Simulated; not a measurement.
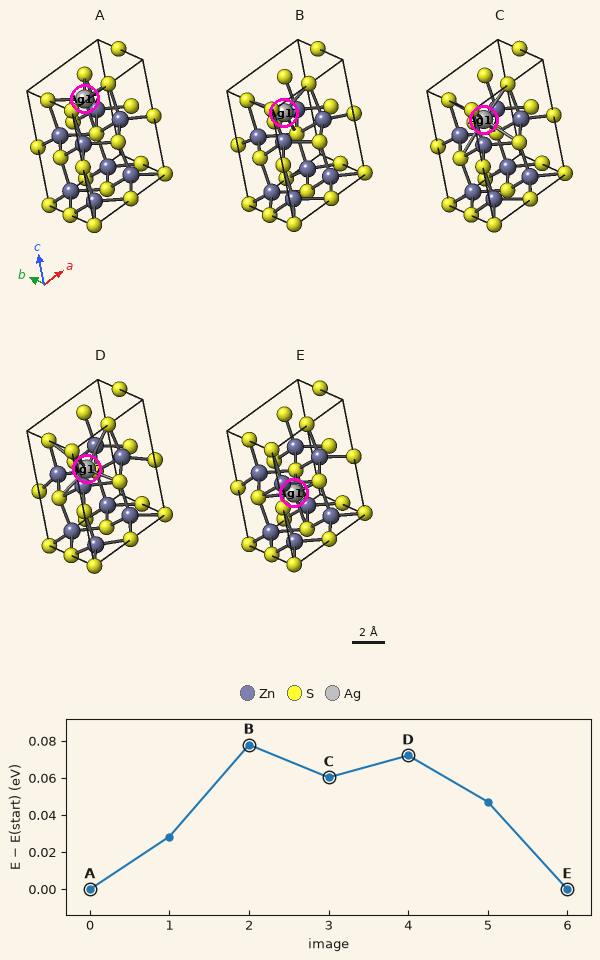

A search for the minimum-energy path of a defect cell of composition Zn8AgS8 (cell charge +1) (17 atoms in the cell) by the nudged elastic band. Images are numbered from 0 (start) to 6 (end). Frames A to E are images 0, 2, 3, 4, 6. The picture is a ball-and-stick view of the reduced simulation cell (origin moved), seen slightly off an axis. The moving atom is ringed, with any periodic copies. Lengths and directions refer to the drawn axes. Bonds to atoms that aren't drawn are left out.

Method: DFT PBE, scalar-relativistic, plane waves, PAW. Set-up: plane-wave cutoff 420 eV; k-point mesh 2 × 2 × 2; Gaussian smearing 0.02 eV; 5 movable images; climbing image.

Describe the mechanism and the energy profile.

The two ends have the same energy, and the highest point, image 2, lies 0.078 eV above the start. The profile has 2 maxima (images 2, 4) with a dip at image 3 (+0.060 eV), so the process runs in steps. The path has more than one stage, and so few images may leave a stage unresolved. The Ag atom travels furthest, 3.62 Å from end to end, along −c, on a path that bends up to 1.23 Å away from the straight line. At the highest image its nearest neighbour (S) is 2.46 Å away, against 2.44 Å at the start, and the surrounding atoms stand up to 0.35 Å off the mean of their end positions. The band converged in 13 iterations. The largest component of the band force went from 61 to 0.038 eV/Å. The climbing image converged on the top of the path. Its curvatures weren't checked.

Limits of the set-up: the periodic images lie only 7.7 Å apart, so the values are limited by the cell's size; the cell is charged, on a uniform background, and energies carry no finite-size correction.

The run took 5.8 min on 4 threads of Arm Neoverse V2, on a shared host, peak memory 2.1 GiB.
